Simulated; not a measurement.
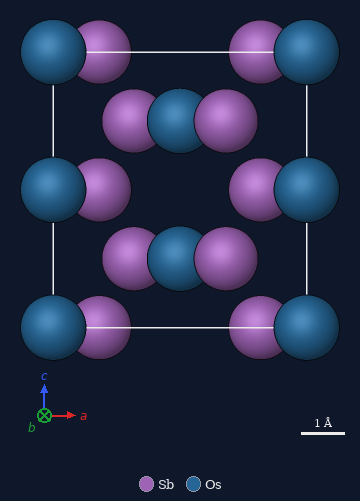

Starting frame of a dynamics run of a 12-atom cell of Sb2Os (built on the database structure type). Style: spheres-only. Shown: the simulation cell, along the b axis.

Computed with DFT, PBEsol, plane waves, PAW.

Input file:
```yaml
crystal:
  lattice:
    - [5.967149995, 0.0, 0.0]
    - [0.0, 6.7228446818, 0.0]
    - [0.0, 0.0, 6.4846529073]
  atoms:
    - { symbol: Sb, position: [0.3180898544, 0.8588810424, 0.25] }
    - { symbol: Sb, position: [0.6819101456, 0.1411189576, 0.25] }
    - { symbol: Sb, position: [0.1819101456, 0.3588810424, 0.0] }
    - { symbol: Sb, position: [0.8180898544, 0.6411189576, 0.0] }
    - { symbol: Os, position: [0.5, 0.5, 0.25] }
    - { symbol: Os, position: [0.0, 0.0, 0.0] }
    - { symbol: Sb, position: [0.3180898544, 0.8588810424, 0.75] }
    - { symbol: Sb, position: [0.6819101456, 0.1411189576, 0.75] }
    - { symbol: Sb, position: [0.1819101456, 0.3588810424, 0.5] }
    - { symbol: Sb, position: [0.8180898544, 0.6411189576, 0.5] }
    - { symbol: Os, position: [0.5, 0.5, 0.75] }
    - { symbol: Os, position: [0.0, 0.0, 0.5] }
kpoints:
  mp_grid: { grid: [2, 2, 2] }
hamiltonian:
  xc: pbesol
scf:
  occupations: { method: fermi_dirac, width: 0.112 }
md:
  ensemble: nvt_langevin
  temperature: 1300
  timestep: 1.0
  n_steps: 20
  initial_velocities: maxwell_boltzmann
  seed: 7918
```

Launched with:
```bash
dft run input.yaml --threads 4 --pin off --max-ram 4608MiB --backend cpu --events-out ev --progress --plain --runs-dir out
```

**What does the trajectory do?**

Over the second half the temperature averages 1138 K (spread ±53 K). The potential energy still changes at the end, so equilibrium isn't shown. The potential energy in the second half lies on average 23.4 meV per atom above the first frame. In the second half of the run the atoms are, in the root-mean-square, this far from where they began (common drift taken out): Sb 0.08 Å, Os 0.05 Å. The run lasts only 20 fs, too short to tell vibration from diffusion.

Along the run:

```csv
time (fs),potential energy (meV/atom),T (K)
0.0,0.0,1192
2.0,0.6,1208
4.0,2.1,1135
6.0,4.2,1189
8.0,7.0,1318
10.0,10.6,1220
12.0,14.9,1160
14.0,19.8,1104
16.0,25.3,1170
18.0,31.7,1100
20.0,38.6,1075
```

The paths of the atoms, magnified 5 times:

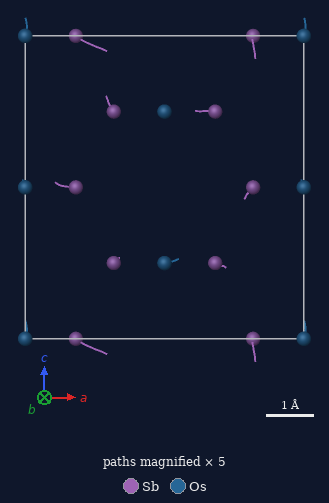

The run took 87 s on 4 threads of Arm Neoverse N1 (shared host), peak memory 1.1 GiB.
